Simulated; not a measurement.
The structure in question:

```
CELL_PARAMETERS angstrom
2.91996 0.00000 0.00000
-1.45998 2.52876 0.00000
0.00000 0.00000 5.71065
ATOMIC_POSITIONS crystal
Ti 0.33333 0.66667 0.25000
Ti 0.66667 0.33333 0.75000
O 0.00000 0.00000 0.00000
O 0.00000 0.00000 0.50000
```

> Describe what this structure looks like.

The solid is TiO. Its lattice is primitive hexagonal, its space group P6_3/mmc (No. 194). Prototype: anti-NiAs type. One cell contains 2 Ti, 2 O, 4 atoms in all. Counting contacts within bonding distance, the coordination numbers are Ti 12 and O 6. Some metal-metal contacts may not be counted.

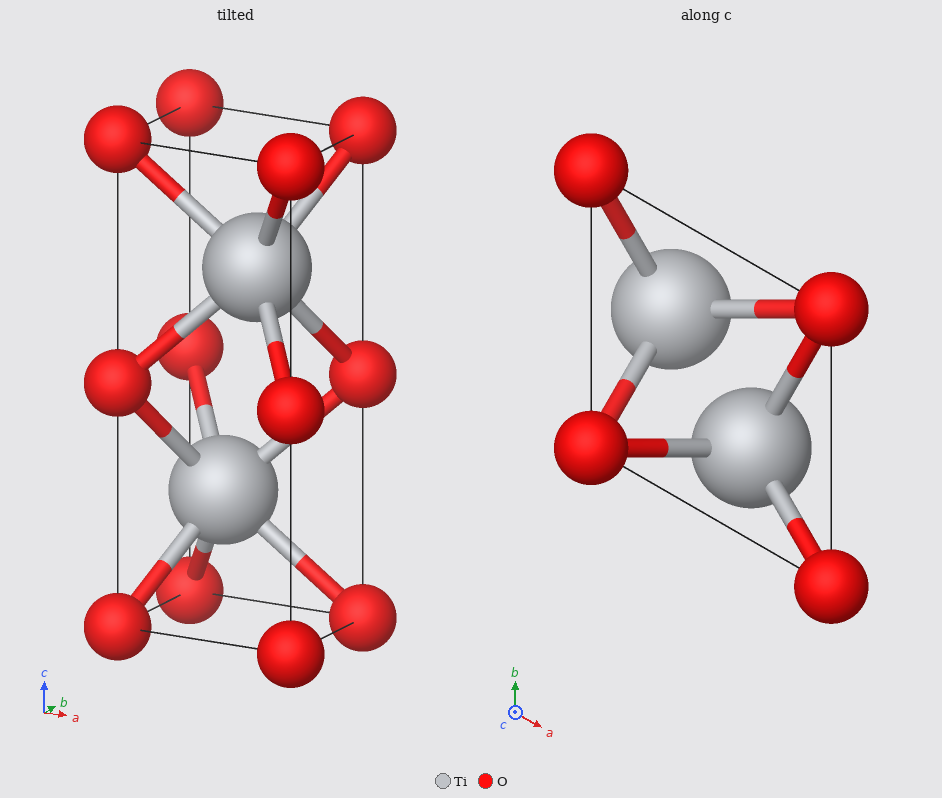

Crystal structure, ball-and-stick style, seen slightly off an axis and along the c axis. The parallelepiped is the conventional unit cell. Colours: titanium light grey, oxygen red.

The initial geometry was a structure listed in the Materials Project. It was relaxed at fixed volume with the program, DFT r2SCAN, scalar-relativistic, plane waves, PAW.

At this level of theory the cell isn't at rest (stretched, at -19 GPa), so its distances can differ from those at equilibrium, the more so the softer the solid.

The r2SCAN fixed-volume relaxation behind this (4 atoms in its input) took 84 s (wall time) on one thread of Arm Neoverse V1, with a peak memory of 0.57 GiB. The command was `dft run input.yaml --threads 1 --pin off --max-ram 2560MiB --backend cpu --events-out ev --progress --plain --runs-dir out`. The host was shared, and the program was a development build.
